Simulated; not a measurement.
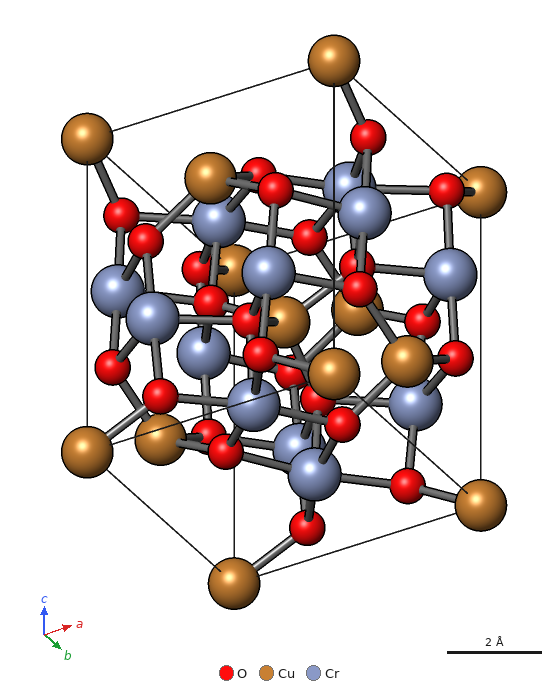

The crystal in a ball-and-stick representation, seen from a general direction. One conventional unit cell is framed, with atoms on its boundary repeated.

A stick is drawn for Cr–O up to 2.55 Å, Cu–O up to 2.48 Å (cut-off distances).

The composition is Cr2CuO4.

Q: What does the coordination shell of Cu look like?

A: Four O in a distorted tetrahedral arrangement at about 2.0 Å. Some metal-metal contacts may not be counted.

Q: What kind of network do the bonds form?

A: The bonds build a three-dimensional framework.

Provenance: a structure as deposited in the Crystallography Open Database, scaled to 104.3 % of the listed volume; not relaxed. It was run through an electronic-structure code as a DFT input.

At this level of theory the cell isn't at rest (force components up to 0.9 eV/Å), so its distances can differ from those at equilibrium, the more so the softer the solid.

Cost: the run behind this (14 atoms in its input) took 3.2 min on 2 threads (processor not recorded). The program was a development build.
